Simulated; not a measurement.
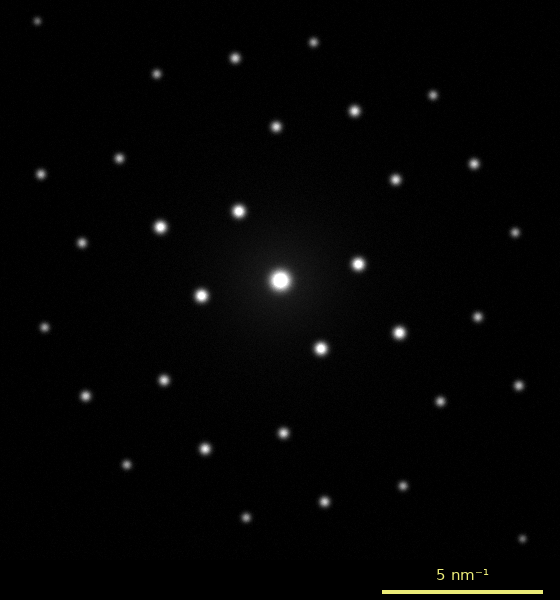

The pattern is a kinematic simulation for 200 kV electrons (no multiple scattering; isotropic B = 0.8 Å²).

Candidate phases (model or computed cells):
A. In, space group Fm-3m (No. 225), a = 4.843 Å
B. Co, space group Fm-3m (No. 225), a = 3.43 Å
C. Y, space group Fd-3m (No. 227), a = 6.89 Å
D. Y, space group P6_3/mmc (No. 194), a = 3.66 Å, c = 5.67 Å (hexagonal axes)

Question: Identify the phase and the zone axis.

Answer: Candidate C (Y), along [110] or an equivalent direction. The spots form a centred rectangular net with both shortest vectors at d = 3.98 Å, 70.5° apart. They index as -1 1 -1 and -1 1 1; no zone of the other candidates with indices up to 3 has this net. Some points of the net are extinct or too weak to see.

Cost: 4 timed runs behind this needed 2.9 to 39 s of wall time each, on 2 to 4 threads of Arm Neoverse V1 (where recorded). Some hosts were shared with other jobs. The program was a development build.
